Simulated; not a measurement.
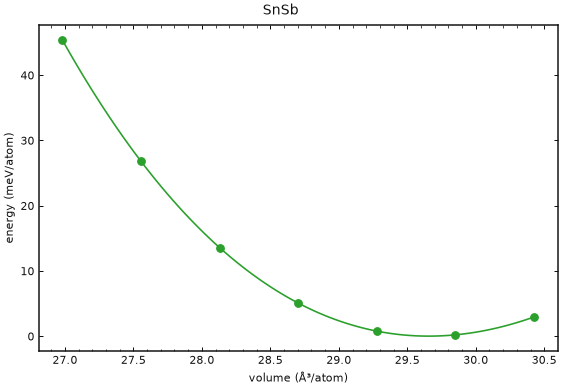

The picture above shows the energy against volume for SnSb, space group R-3m (No. 166).

The given structure:
```
Sb Sn
1.0
     2.15341    1.24327    3.57375
    -2.15341    1.24327    3.57375
     0.00000   -2.48655    3.57375
Sb Sn
1 1
Direct
  0.50000 0.50000 0.50000
  0.00000 0.00000 0.00000
```

Calculation: plane-wave DFT, no spin polarisation; energies at scaled volumes of the given cell, shape and fractions fixed, counted from the fit's minimum, third-order Birch-Murnaghan fit. Level: PBE.

k mesh 8×8×8; occupations Fermi–Dirac; smearing width 0.05 eV; potentials built-in PAW; wave cutoff 420 eV; density cutoff 1680 eV.

From this curve and the settings, what does the calculation give for the pressure at the same points?

The pressure falls from 5.99 GPa at volume 26.98 Å³/atom to −1.20 GPa at 30.43 Å³/atom, and changes sign near 29.66 Å³/atom.

```tsv
volume (Å³/atom)	pressure (GPa)
26.98	5.99
27.56	4.41
28.13	3.00
28.70	1.76
29.28	0.66
29.85	-0.32
30.43	-1.20
```

Limits of the calculation: shape and atomic fractions are frozen while scaling, which makes layered, chain and framework solids too stiff.

Timing: a run of the PBE equation of state behind this (2 atoms in its input) took 21 s of wall time on one thread of Intel Xeon at 2.3 GHz. The host was shared with other jobs. The program was a development build.
